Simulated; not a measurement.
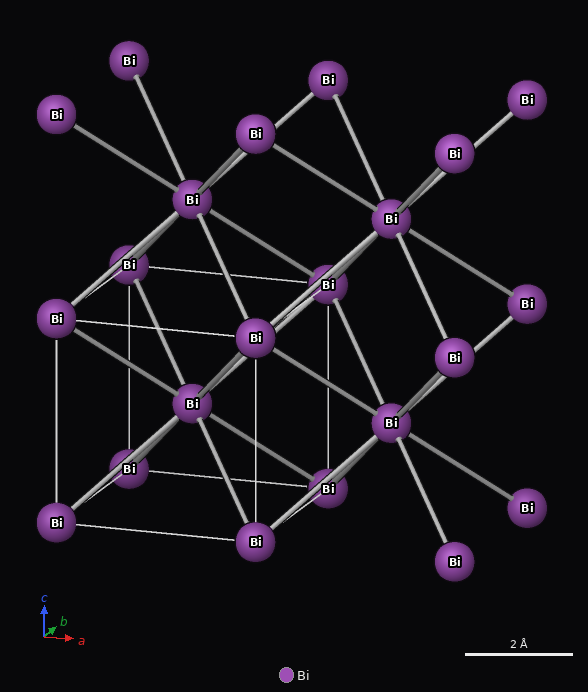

Reference structure: a symmetric starting cell of Bi. The picture is a ball-and-stick view of the conventional cell (2 times the calculation's cell), repeated 2 × 1 × 2 with one cell outlined, seen slightly off an axis. Lengths and directions refer to the drawn axes.

Method: DFT r2SCAN, scalar-relativistic, plane waves, PAW. Settings: plane-wave cutoff 500 eV; k-point mesh 16 × 16 × 16; occupations gaussian; smearing width 0.1 eV; no spin polarisation.

Now this is done to it. All lengths are scaled by +0.9 % (volume +2.7 %), the atoms keeping their fractional coordinates. No relaxation follows. The starting cell wasn't computed here and needn't be at equilibrium, so the pressure needn't be due to the change alone.

### Predict the response.

The pressure is −1.4 GPa (not all of it need come from the change, since the unchanged cell can be under pressure at this level too). All forces vanish by symmetry. Near-neighbour distances before and after: Bi–Bi 3.432 → 3.463 Å. The space group stays Im-3m (No. 229).

Run time: the r2SCAN single point behind this took 11 s (wall time) on one thread (processor not recorded). Launch command: `dft run input.yaml --threads 1 --pin off --max-ram 1331MiB --backend cpu --events-out ev --progress --plain --runs-dir out`. The program was a development build.
